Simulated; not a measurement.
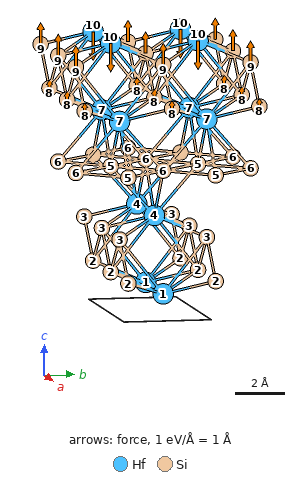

Starting geometry of a slab of composition Hf$_{2}$Si$_{3}$ (cut from the Cmcm phase) with the computed forces as orange arrows. A ball-and-stick model of the 2 × 1 repeat of the cell, outlined in the plane, without the vacuum, seen slightly off an axis.

Case: clean slab, lower half held. The slab is the (0 1 0) face of HfSi2. 4 atoms are held fixed.

These are results of DFT PBEsol, scalar-relativistic, plane waves, PAW, not measurements. (plane-wave cutoff 420 eV; k-point mesh 8 × 8 × 1; occupations gaussian; smearing width 0.1 eV; no spin polarisation; dipole correction; atoms relaxed in a fixed cell; force threshold 0.03 eV/Å; at most 70 steps)

What follows when this structure is relaxed?

It isn't relaxed: the largest force vector, on Hf10, is 1.23 eV/Å. The atoms end up moving mostly along the starting forces (cosine between the two patterns 0.89). The atom that moves furthest is Si9 (0.40 Å along the normal (+c)). Largest moves by element: Si 0.40 Å, Hf 0.19 Å. The cell doesn't change. Some distances before and after: Hf7–Si9 2.931 → 3.253 Å, Si8–Hf10 2.931 → 2.701 Å, Si8–Si9 2.411 → 2.610 Å, Hf7–Hf10 3.511 → 3.347 Å. Bond angles that change, for instance: Si9–Hf10–Si9 149.2° → 174.8°, Si8–Hf10–Si9 102.5° → 116.4°, Si8–Hf10–Si8 77.0° → 85.0°. After 5 accepted moves (7 points after the start) the energy has fallen by 0.266 eV per cell of the calculation. Largest force component left free by the constraints: 1.2 eV/Å at the start, 0.014 eV/Å at the end. The line search rejected the trial step at point 4 of the run, counted from 0. 1 step only repeated the SCF at the same geometry.

Timing: a run of the PBEsol relaxation behind this (10 atoms in its input) took 4.6 min on 2 threads of Arm Neoverse V2, with a peak memory of 0.91 GiB. Launch command: `dft run input.yaml --threads 2 --pin off --max-ram 5120MiB --backend cpu --events-out ev --progress --plain --runs-dir out`. The host was shared, and the program was a development build.
